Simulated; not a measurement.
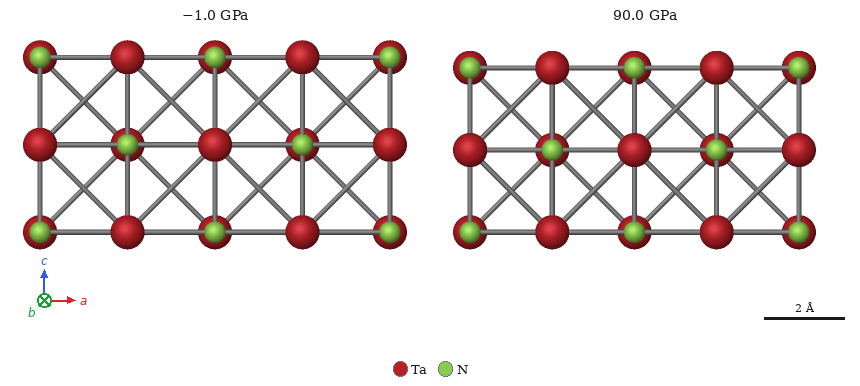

A crystal of TaN (set up in Fm-3m), relaxed (cell and atoms) at several target pressures. The picture shows the first and the last member. A ball-and-stick model of the conventional cell (4 times the calculation's cell), repeated 2 × 1 × 1 with one cell outlined, seen along the b axis. Lengths and directions refer to the drawn axes.

Computed with an electronic-structure code: DFT PBE, scalar-relativistic, plane waves, PAW. (plane-wave cutoff 420 eV; k-point mesh 16 × 16 × 16 at −1.0 to 50.0, 18 × 18 × 18 at 90.0 GPa; occupations gaussian; smearing width 0.1 eV; no spin polarisation; cell and atoms relaxed; force threshold 0.008 eV/Å)

```tsv
pressure (GPa)	volume (Å³/atom)	a (Å)
−1.0	10.808	4.422
0.0	10.774	4.417
1.0	10.741	4.413
4.0	10.646	4.400
12.0	?	?
25.0	10.089	4.322
50.0	9.583	4.248
90.0	8.974	4.156
```

Estimate the missing row from the others, and compare with the calculation.

Answer. Murnaghan's form V = V₀(1 + B′P/B₀)^(−1/B′), with V₀ = 10.774 Å³ from the row at zero pressure, fits the other rows with B₀ = 333 GPa and B′ = 4.04 (largest miss 0.002 Å³). At 12.0 GPa it gives 10.774 × (1 + 4.04 × 12.0/333)^(−1/4.04) = 10.418 Å³ per atom. The calculation gives 10.416 Å³/atom (a = 4.368 Å). The estimate is 0.002 Å³/atom too high. From the first member to the last: Ta–Ta 3.127 → 2.939 Å, N–Ta 2.211 → 2.078 Å.

The whole series:

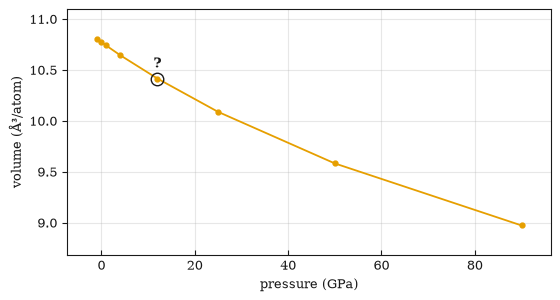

Time and hardware: 8 of the runs behind this (inputs of 2 atoms) took 5.5 to 16 s of wall time each (median 13 s), on 1 to 2 threads of Arm Neoverse V2 or Intel Xeon Platinum 8259CL (Skylake/Cascade Lake). Among them: PBE cell relaxation, 5.5 s on 2 threads. The hosts were shared, so the times are rough. The program was a development build.
